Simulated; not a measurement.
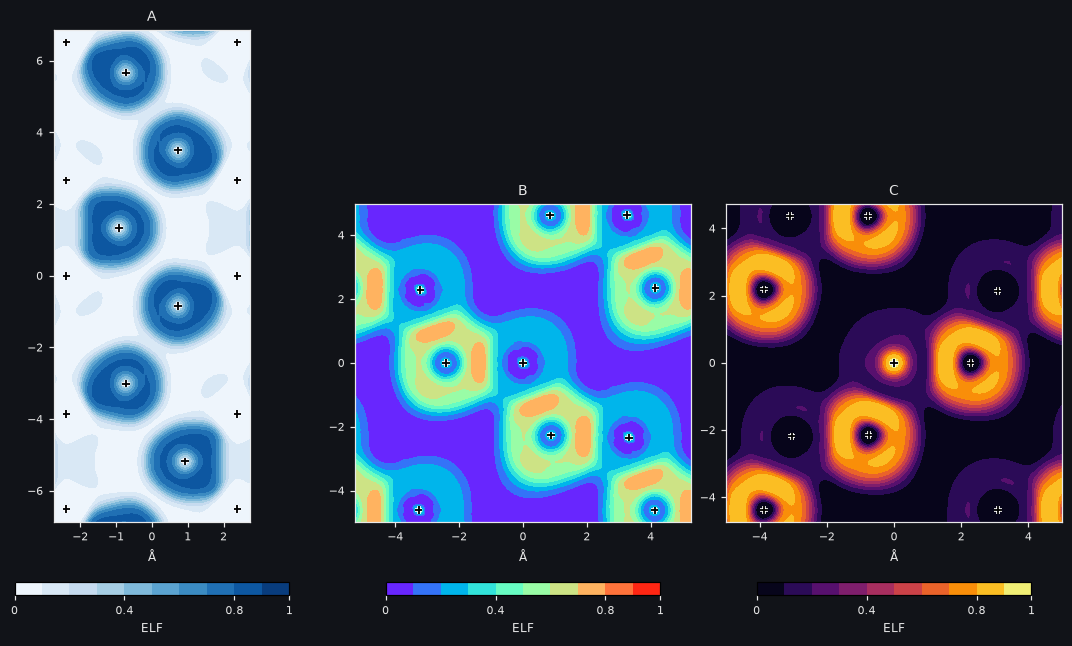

The electron localisation function of 3 systems, each on a plane through atoms (crosses mark nuclei in the plane).

Theory: DFT PBEsol, scalar-relativistic, plane waves, PAW.

System 1: Ga₁₆As₁₅ (cell charge +3, with a compensating background) (cell with a defect), the (001) plane of the calculation cell. The program warned that a starting moment wasn't kept; spin-polarised, but the moments vanished.

```
Ga As
1.0
     5.65786    5.65786   -5.65786
    -5.65786   -5.65786   -5.65786
    -5.65786    5.65786    5.65786
Ga As
16 15
Cartesian
  -3.1253 0.2886 -2.5357
  -0.0209 2.8512 -2.8500
  2.8504 5.6323 -2.8525
  -2.8080 5.6302 -2.8504
  -0.0208 5.6280 -5.6364
  -2.8025 2.8423 0.0176
  -0.0303 5.6336 0.0201
  -2.8080 2.8485 -5.6364
  -5.6884 -2.8122 -2.8497
  -5.3622 5.9438 -0.2901
  -2.8083 8.5046 0.0233
  0.2957 8.1929 -2.5392
  -8.4600 -0.0210 -2.8457
  -5.6787 2.8464 -2.8546
  -5.6791 5.6325 -5.6320
  -3.1263 -3.1257 -5.9504
  -4.2165 7.0948 1.4622
  -1.4154 9.8970 1.4144
  -1.4155 4.2395 -4.2435
  1.3860 4.1912 -7.0478
  -1.3663 1.4332 -1.3919
  1.3866 4.2879 -1.4391
  -1.4603 1.4326 -7.0942
  -4.2718 7.0435 -4.1950
  -4.2162 4.1919 -1.4409
  -1.4606 7.0468 -1.3928
  -4.2161 1.3837 1.3670
  -1.4195 4.2398 1.4144
  -4.2713 1.4349 -4.2914
  -9.8744 -1.3708 -1.3879
  -7.0242 1.3887 -1.4362
```

System 2: Zn₁₅CuS₁₆ (cell charge −1, with a compensating background) (cell with a defect), the (11̄0) plane of the calculation cell. Computed without spin polarisation.

System 3: Al₂O₃, the (100) plane of the conventional cell. Space group R-3c; a cell that goes back to a database of computed crystals (as listed there, or changed since), not necessarily the ambient phase.

**Which map belongs to which system?**

Panel A is system 3, Al₂O₃: the plane holds Al and O. Al–O (1.86 Å): the ELF peaks at about 0.85 in the valence shell of O, 0.7 Å from its nucleus, and is about 0.80 at the midpoint. Panel B is system 1, Ga₁₆As₁₅: the plane holds Ga and As. Ga–As (2.41 Å): the ELF peaks at about 0.80 between the atoms (a covalent bond). Panel C is system 2, Zn₁₅CuS₁₆: the plane holds Cu, Zn and S. Cu–S (2.28 Å): the ELF peaks at about 0.90 in the valence shell of S, 0.8 Å from its nucleus, and is about 0.45 at the midpoint.

Wall time of the runs: PBEsol cell relaxation (10 atoms), 6.4 s; PBEsol relaxation (2 runs, 31 to 32 atoms), 26 s to 8.9 min each. They ran on 8 threads of Arm Neoverse V1 or Arm Neoverse V2. Launch command: `dft run input.yaml --threads 8 --pin off --max-ram 16384MiB --backend cpu --events-out ev --progress --plain --runs-dir out`. Each time covers all that its run computed. The hosts were shared, and the program was a development build.
